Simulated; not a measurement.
# WS₂: single-point calculation

- system: WS₂ (Cmcm, 6 atoms in the cell)
- method: DFT PBE+D3(BJ), scalar-relativistic, plane waves, PAW, no spin polarisation

The structure derives from an entry of the Crystallography Open Database. It belongs to a series of runs on one base structure; here: mode 4 (29.2 1/cm) frozen in, largest displacement +0.200 A. Figures and captions count atoms from 1; the log counts them from 0 in places.

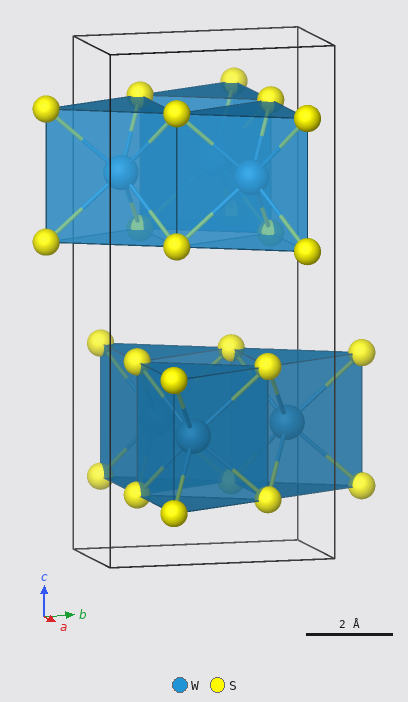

**Figure 1.** The input geometry (polyhedral view of the cell 2 times as large as that of the calculation, set on its symmetry axes, seen slightly off an axis; polyhedra are completed across the faces of the cell). An atom can appear more than once, as a periodic image.

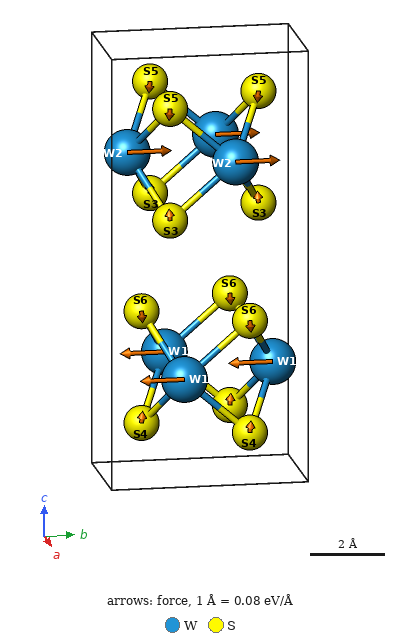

**Figure 2.** Forces on the atoms as orange arrows (ball-and-stick view of the cell 2 times as large as that of the calculation, set on its symmetry axes, seen slightly off an axis; atoms are numbered from 1 in the order of the input). The largest act on W1, W2 (0.10 eV/Å). The geometry is not a stationary point of this energy.

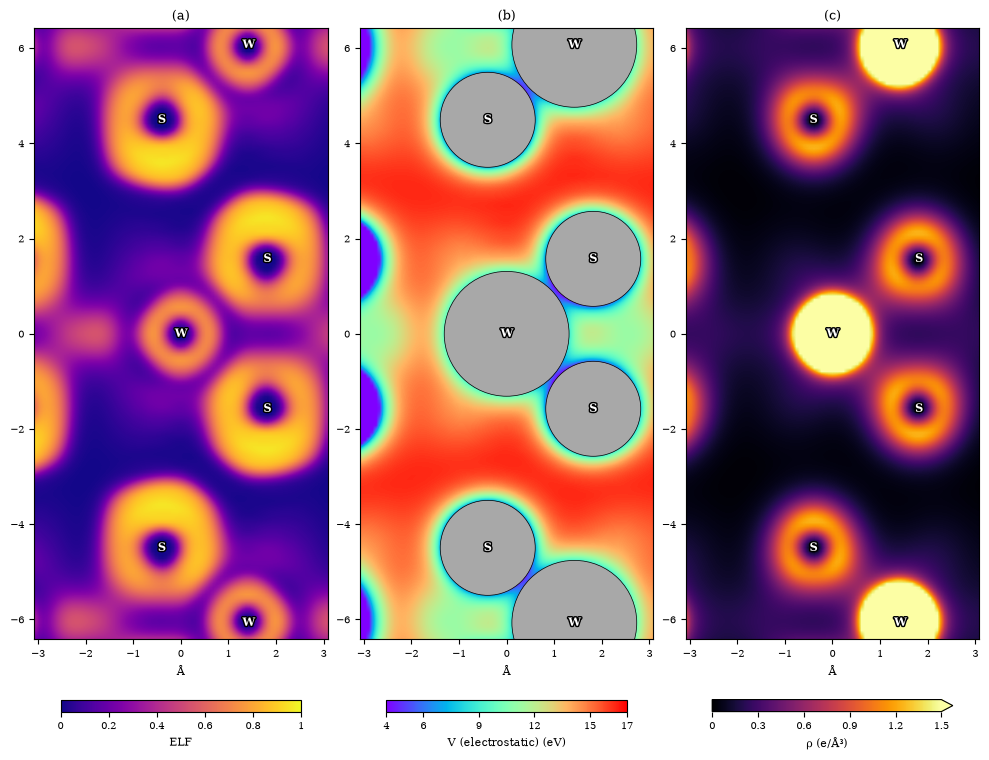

**Figure 3.** (a) electron localisation function; (b) electrostatic potential (local pseudopotential plus Hartree) felt by an electron; (c) valence electron density on the (100) plane of the conventional cell. Grey discs, where drawn, cover atomic cores. Atoms in the plane: W and S. W–S (2.41 Å): ρ is about 0.63 e/Å³ halfway; the ELF is about 0.50 at the midpoint. Away from the nuclei the density in this plane falls to 0.02 e/Å³ at its lowest. The ELF has a maximum of about 0.55 in the space between the atoms. The strong features right at W lie inside the PAW spheres (semicore, d or f shells) and say nothing about bonding. Outside the cores the potential energy rises away from the atoms and is highest about 1.8 Å from the nearest atoms; outside the discs it spans about 12 eV, and its zero is arbitrary. In a PAW calculation such maps are meaningful between the atoms, not at the nuclei.

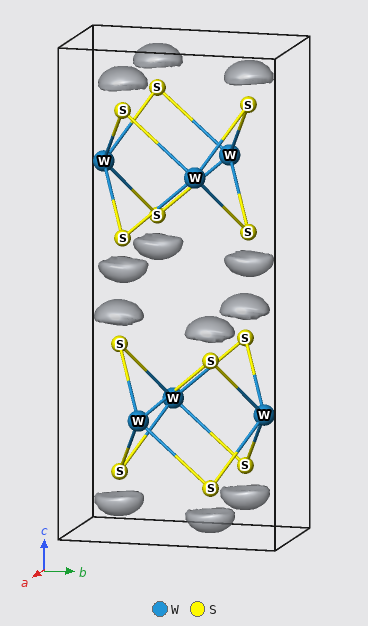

**Figure 4.** Isosurface of the ELF at 0.9 (grey), seen slightly off an axis. Core shells and regions of very low density are left out. Sticks mark near contacts. The outline is the cell set on symmetry axes. Profiles from the grid: W–S (2.41 Å): the ELF is about 0.50 at the midpoint.

The input and output of the run follow.

## The input
```yaml
crystal:
  lattice:
    - [3.154206188, 0.0, 0.0]
    - [-1.577103094, 2.7316226876, 0.0]
    - [0.0, 0.0, 12.1399089379]
  atoms:
    - { symbol: W, position: [0.3699416103, 0.7398832207, 0.25] }
    - { symbol: W, position: [0.6300583897, 0.2601167793, 0.75] }
    - { symbol: S, position: [0.2971591007, 0.5943182015, 0.6202874187] }
    - { symbol: S, position: [0.7028408993, 0.4056817985, 0.1202874187] }
    - { symbol: S, position: [0.2971591007, 0.5943182015, 0.8797125813] }
    - { symbol: S, position: [0.7028408993, 0.4056817985, 0.3797125813] }
basis:
  ecutwfc: 420
kpoints:
  mp_grid: { grid: [12, 12, 4] }
hamiltonian:
  xc: pbe
  dispersion: d3bj
scf:
  occupations: { method: gaussian, width: 0.05 }
output:
  forces: true
  stress: true
  eigenvalues: true
  write_density: true
  write_potential: true
  elf: true
  volumetric_format: npy
```

Command:
```bash
dft run input.yaml --threads 2 --pin off --max-ram 5120MiB --backend cpu --events-out ev --progress --plain --runs-dir out
```

## The program's output
```
Engine: dft, x86_64-unknown-linux-gnu
Pseudopotentials: kind: paw
Pseudopotential: W, paw, valence charge 14, recommended cutoff 420 eV (normal), W.paw
Pseudopotential: S, paw, valence charge 6, recommended cutoff 420 eV (normal), S.paw
Functional definition: PBE
  parameter kappa = 0.804
  parameter beta = 0.06672455060314922
  exchange = pbe_x(kappa = kappa, mu = beta*pi^2/3)
  correlation = pbe_c(beta = beta)
Crystal: 6 atoms, lattice volume = 104.599 Å³
Basis set: ecut = 420 eV, 2033 PW (Γ), exchange–correlation on 48×48×180 points (8 copies of the dense FFT grid, shifted against one another)
Bands: 32, of which v1, the nominal top of the filled ones, is band 26 counted from 1 (25 counted from 0)
Symmetry: 8 space group operations
Space group: Cmcm (ITA 63), of the structure as read, at distance tolerance 4.7e-5 Å
k-points: 129 of 576
Non-local potential: W, projectors of the file, l = 0: 3, l = 1: 2, l = 2: 2, l = 3: 1
Non-local potential: S, projectors of the file, l = 0: 2, l = 1: 2, l = 2: 2
PAW form: soft (Blöchl's): semilocal exchange-correlation on the pseudo side does not see the compensation charge
PAW one-centre angular grid: W, 590 points (default); XC on 64 Gauss nodes
PAW one-centre angular grid: S, 110 points (default); XC on 64 Gauss nodes
Initial density: superposition of atomic densities (neutral atoms: chi_scale 0, normalization atom), corrected by the library's trained network
Initial wavefunctions: pseudopotential atomic-orbital guess
Functional: x = pbe(κ = 0.804, μ = 0.2195149727645171), c = pbe(β = 0.06672455060314922)
SCF iter   1: F=—  HF=-24385.287152 eV  |F-HF|=—  |Δ(HF+E_count)|=         —  Δρ=5.15e-3  dr2=1.05e-2  ethr=1.77e-3  ⟨swp⟩=6.3  Hψ=19323  notcnv=0
preconditioner: auto → Resta (q_TF=auto, 2.428 Å⁻¹)  ε∞=7.6  [insulator: Δε(μ)=0.877 eV  Ē_g=8.453 eV  σ=0.050 eV  W_gap=1.00  n_scr=26 (ndim 8)  ℏωp=21.8 eV  f_vac=0.010  D(μ)=0.00/eV (n_scr^D=0)  ε∞_Penn≈7.6]
SCF iter   2: F=—  HF=-24385.292472 eV  |F-HF|=—  |Δ(HF+E_count)|=   5.32e-3  Δρ=2.85e-3  dr2=2.38e-3  ethr=2.01e-5  ⟨swp⟩=2.0  Hψ=6703  notcnv=0  defer=10
SCF iter   3: F=—  HF=-24385.296757 eV  |F-HF|=—  |Δ(HF+E_count)|=   4.28e-3  Δρ=7.74e-4  dr2=3.56e-4  ethr=4.57e-6  ⟨swp⟩=2.0  Hψ=5734  notcnv=0  defer=10
SCF iter   4: F=—  HF=-24385.297008 eV  |F-HF|=—  |Δ(HF+E_count)|=   2.51e-4  Δρ=9.26e-5  dr2=1.64e-5  ethr=6.84e-7  ⟨swp⟩=2.0  Hψ=5817  notcnv=0  defer=10
SCF iter   5: F=—  HF=-24385.297061 eV  |F-HF|=—  |Δ(HF+E_count)|=   5.36e-5  Δρ=3.02e-5  dr2=1.05e-6  ethr=3.15e-8  ⟨swp⟩=2.0  Hψ=5713  notcnv=0  defer=10
SCF iter   6: F=-24385.297062 eV  HF=-24385.297062 eV  |F-HF|=3.91e-8  |Δ(HF+E_count)|=   5.64e-7  Δρ=8.43e-6  dr2=8.82e-8  ethr=1.92e-10  ⟨swp⟩=12.1  Hψ=32968  notcnv=0
SCF 1 converged in 6 iterations: F = -24385.297062 eV  dr2 = 8.82e-8
  greatest PAW one-centre occupation: 1.000 electrons in one spin orbital (limit 2), on the W atom at site 1 (counted from 0), in its partial waves of l = 0
SCF converged after 6 iterations
Free energy (F): -24385.297062 eV
Harris-Foulkes:  -24385.297062 eV  (|F-HF|=3.91e-8)
Internal energy: -24385.297062 eV  (E = F + TS)
E sigma→0 (E₀):  -24385.297062 eV
Fermi energy:    12.527978 eV
--- Per-component energies (eV) ---
  E_band       = -357.144853
  E_kinetic    = 1334.738340
  E_local      = -3359.889450  (includes V_loc(G=0)·N_el)
  E_nonlocal   = 114.855542
  E_hartree    = 1327.413742
  E_xc         = -925.280679
  E_vxc        = -831.405316  (∫ρ·V_xc dr)
  E_paw        = -19526.340096  (= ΣΔE_a)
  E_vpaw       = -270.269917  (= ΣTr[D̂ρ^β])
  E_aug_tail   = -0.000130  (compensation charges beyond the density's cutoff)
  E_ewald      = -3348.182938
  E_disp       = -2.611394  (pairwise vdW)
  E_smearing   = -0.000000  (= −TS)
  E_closure    = 0.000000  (closes the sum)
  Σ components = -24385.297062   (vs F -24385.297062, Δ=0.00e0)
--- Forces (eV/Å), atoms counted from 1 ---
  atom   1  W      0.00000000    -0.09985354     0.00000000
  atom   2  W     -0.00000000     0.09985354    -0.00000000
  atom   3  S     -0.00000000    -0.00265319     0.02767776
  atom   4  S      0.00000000     0.00265319     0.02767776
  atom   5  S     -0.00000000    -0.00265319    -0.02767776
  atom   6  S      0.00000000     0.00265319    -0.02767776
  max |Σ_I F_I| component: 3.47e-18 eV/Å
--- Stress (GPa, compression-positive) ---
        0.202023       0.000000      -0.000000
        0.000000      -0.097027       0.000000
       -0.000000       0.000000       0.258432
  P = ⅓ Tr σ = 0.1211 GPa (1.211 kbar)
--- Band table (eV; the first three rows and the last of 129) ---
  k-point 0: bands = ["-62.5152", "-62.5152", "-26.8169", "-26.8169", "-26.6338", "-26.6338", "-26.6331", "-26.6331", "-3.6371", "-3.3507", "-2.1312", "-1.5973", "4.3017", "5.5153", "8.0696", "8.5477", "8.5688", "8.5712", "8.5821", "9.7835", "9.7949", "9.8188", "9.8731", "10.6662", "10.7636", "12.0909", "14.2539", "14.2941", "14.2993", "14.3764", "14.3854", "14.4238"]
  k-point 1: bands = ["-62.5152", "-62.5152", "-26.8169", "-26.8169", "-26.6338", "-26.6338", "-26.6331", "-26.6331", "-3.6037", "-3.4045", "-2.0438", "-1.6700", "4.4428", "5.2757", "8.3954", "8.5525", "8.5694", "8.5708", "8.5768", "9.7967", "9.7984", "9.8152", "9.8600", "9.9408", "11.3433", "12.0156", "14.2529", "14.2719", "14.3108", "14.3714", "14.4295", "14.4327"]
  k-point 2: bands = ["-62.5152", "-62.5152", "-26.8169", "-26.8169", "-26.6338", "-26.6338", "-26.6331", "-26.6331", "-3.5136", "-3.5136", "-1.8502", "-1.8502", "4.8172", "4.8172", "8.5644", "8.5644", "8.5699", "8.5699", "9.1179", "9.1179", "9.8068", "9.8068", "9.8284", "9.8284", "11.7753", "11.7753", "14.2552", "14.2552", "14.3399", "14.3399", "14.4535", "14.4535"]
  k-point 128: bands = ["-62.4961", "-62.4961", "-26.9309", "-26.9309", "-26.7898", "-26.7898", "-26.7485", "-26.7485", "-1.3317", "-1.3317", "-1.0225", "-1.0225", "5.5659", "5.5659", "6.0050", "6.0050", "7.0475", "7.0475", "7.8020", "7.8020", "8.1514", "8.1514", "9.3319", "9.3319", "10.8193", "10.8193", "13.7595", "13.7595", "14.6417", "14.6417", "15.1226", "15.1226"]
```

## Results in brief

- outcome: converged
- space group (tolerance 0.01 Å): Cmcm (63)
- electrons treated: 52
- free energy: −24385.2971 eV
- Fermi energy: 12.528 eV
- gap on the k-point mesh: 0.88 eV
- pressure: 0.12 GPa
- largest force (length of the vector): 0.100 eV/Å
- hardware: 2 threads of Intel Xeon @ 2.50GHz (Skylake/Cascade Lake), 189 GiB of memory available, shared host
- wall time: 29 s (CPU time 52 s)
- peak memory: 0.61 GiB

## Notes

Spin–orbit coupling is left out, which matters for W.
